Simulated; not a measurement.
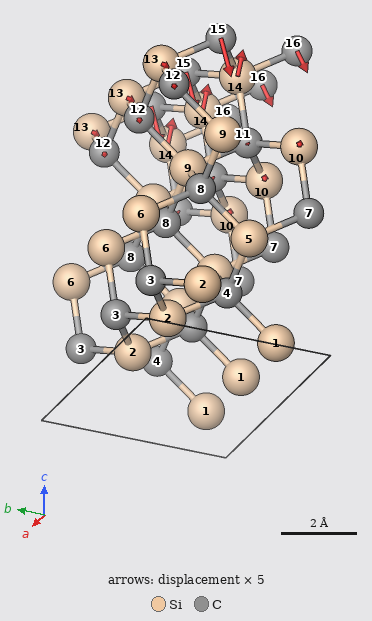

A constrained relaxation of a slab of composition SiC (cut from the P6_3mc phase). The starting structure is drawn; red arrows show the displacements, magnified 5 times.

The picture is a ball-and-stick view of the 3 × 1 repeat of the cell, outlined in the plane, without the vacuum (origin shifted), seen from a free direction.

Case: clean slab, lower half held. The slab is the (1 0 1) face of SiC. 8 atoms are held fixed.

Level of theory: DFT r2SCAN, scalar-relativistic, plane waves, PAW. Set-up: plane-wave cutoff 500 eV; k-point mesh 9 × 5 × 1; occupations gaussian; smearing width 0.05 eV; no spin polarisation; dipole correction; atoms relaxed in a fixed cell; force threshold 0.03 eV/Å; at most 70 steps.

Question: Which element moves most?

Answer: Carbon: up to 0.22 Å, against 0.16 Å for silicon.

Question: Describe the change and its energy.

Answer: C15 moves most: 0.22 Å at 15° to the normal (−c side). Largest moves by element: C 0.22 Å, Si 0.16 Å. The cell stays as it was. Some distances before and after: C11–Si14 1.883 → 2.052 Å, Si14–C16 1.897 → 1.813 Å, Si13–C16 1.883 → 1.803 Å, Si14–C15 1.883 → 1.806 Å. Bond angles that change, for instance: C11–Si14–C15 109.5° → 97.4°, Si13–C16–Si14 109.5° → 119.9°, C15–Si14–C16 109.5° → 118.0°. After 5 accepted moves (6 points after the start) the energy has fallen by 0.606 eV per cell of the calculation. Largest force component left free by the constraints: 3.1 eV/Å at the start, 0.024 eV/Å at the end. 1 step only repeated the SCF at the same geometry. Cost: 11 min on 2 threads of Arm Neoverse V2 (shared host), peak memory 1.6 GiB.
